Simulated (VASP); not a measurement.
```
CELL_PARAMETERS angstrom
3.23419 0.00000 0.00000
-1.61709 2.80089 0.00000
0.00000 0.00000 14.40178
ATOMIC_POSITIONS crystal
Sn 0.33333 0.66667 0.16667
Sn 0.00000 0.00000 0.50000
Sn 0.66667 0.33333 0.83333
O 0.00000 0.00000 0.23717
O 0.66667 0.33333 0.57050
O 0.33333 0.66667 0.90384
O 0.66667 0.33333 0.09616
O 0.33333 0.66667 0.42950
O 0.00000 0.00000 0.76283
```

Space group R-3m; a cell that goes back to a database of computed crystals (as listed there, or changed since), not necessarily the ambient phase; not relaxed (largest force 0.6 eV/Å); computed pressure about −8 GPa in this cell.

The calculation used Kohn-Sham DFT of a periodic cell, LDA, VASP PAW LDA potentials, recommended (VASP 6.6.1).

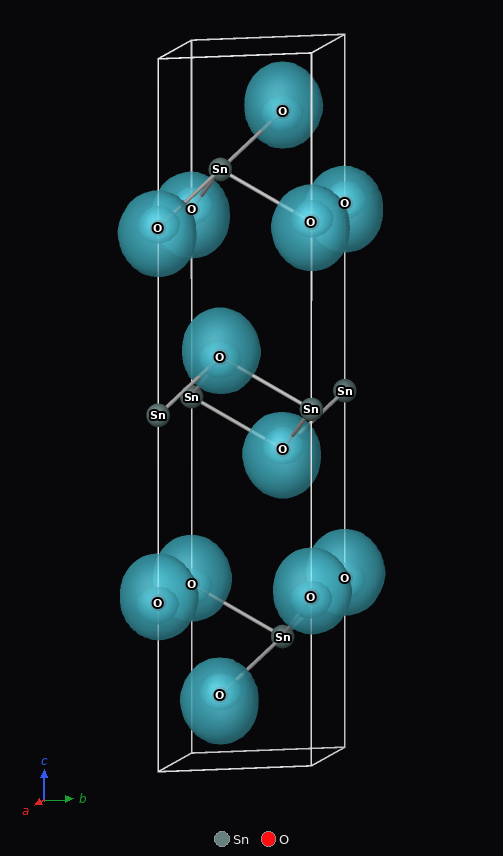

SnO₂. Isosurface of the ELF at 0.75 (cyan), seen slightly off an axis. Only the valence region is drawn (cores and ρ < 0.01 e/Å³ removed). Sticks mark near contacts.

In a PAW calculation such maps are meaningful between the atoms, not at the nuclei.

> Identify the bonds, lone pairs and shells in this picture.

The surface consists of six regions wrapped around O (the valence shell of each), counted in one cell of 9 atoms. Any copies at cell faces, edges or corners count once. Along the contacts the grid gives the following. Sn–O (2.13 Å): the ELF peaks at about 0.80 in the valence shell of O, 0.6 Å from its nucleus, and drops to about 0.35 between the two atoms.

> Does the calculation give a band gap?

It is gapped, with a Kohn–Sham gap of 1.8 eV at the computed k-points, an upper bound to the gap of this method.

Run time: the LDA single point behind this (3 atoms in its input) took 52 s of wall time on one MPI rank of Intel Xeon Platinum 8488C (Sapphire Rapids). Launch command: `mpirun -np 1 vasp_std > vasp.out`. The host was shared with other jobs.
